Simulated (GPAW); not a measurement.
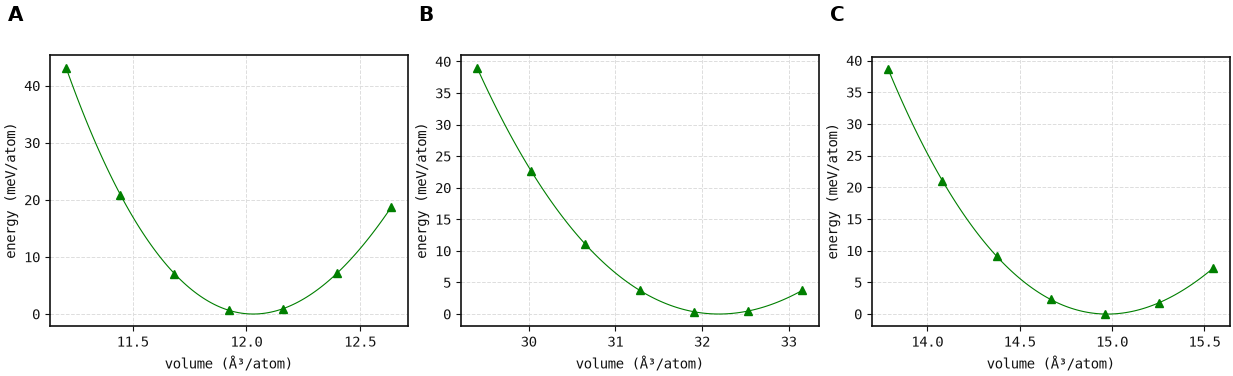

Each panel shows the energy against volume for one of these solids: Si, P6/mmm (No. 191); SnO₂, P4_2/mnm (No. 136); SnTe, Fm-3m (No. 225).

Calculation (GPAW 26.7.0): PAW DFT in plane waves, on a grid or in atomic orbitals, no spin polarisation; energies at scaled volumes of the given cell, shape and fractions fixed, counted from the fit's minimum, third-order Birch-Murnaghan fit. Level: r2SCAN.

Q: Match the panels to the solids.

A: A is SnO₂ (energy from 0.65 meV/atom to 43.15 meV/atom, V0 12.03 Å³/atom, B0 215 GPa); B is SnTe (energy from 0.36 meV/atom to 39.03 meV/atom, V0 32.2 Å³/atom, B0 44 GPa); C is Si (energy from 0.00 meV/atom to 38.66 meV/atom, V0 14.97 Å³/atom, B0 113 GPa).

For Si, limits of the calculation: the fit and the printed pressures may not fully agree, or the minimum may lie near the end of the range; the atomic fractions, and in a volume scan the shape, are frozen while scaling, which makes layered, chain and framework solids too stiff.

For SnO₂, limits of the calculation: the fit and the printed pressures may not fully agree, or the minimum may lie near the end of the range; the atomic fractions, and in a volume scan the shape, are frozen while scaling, which makes layered, chain and framework solids too stiff.

For SnTe, limits of the calculation: the fit and the printed pressures may not fully agree, or the minimum may lie near the end of the range.

Cost: 3 timed runs behind this (r2SCAN equation of state) needed 2.8 to 12 min of wall time each, on 1 to 4 threads or MPI ranks of Arm Neoverse V1 or Arm Neoverse V2. The hosts were shared with other jobs.
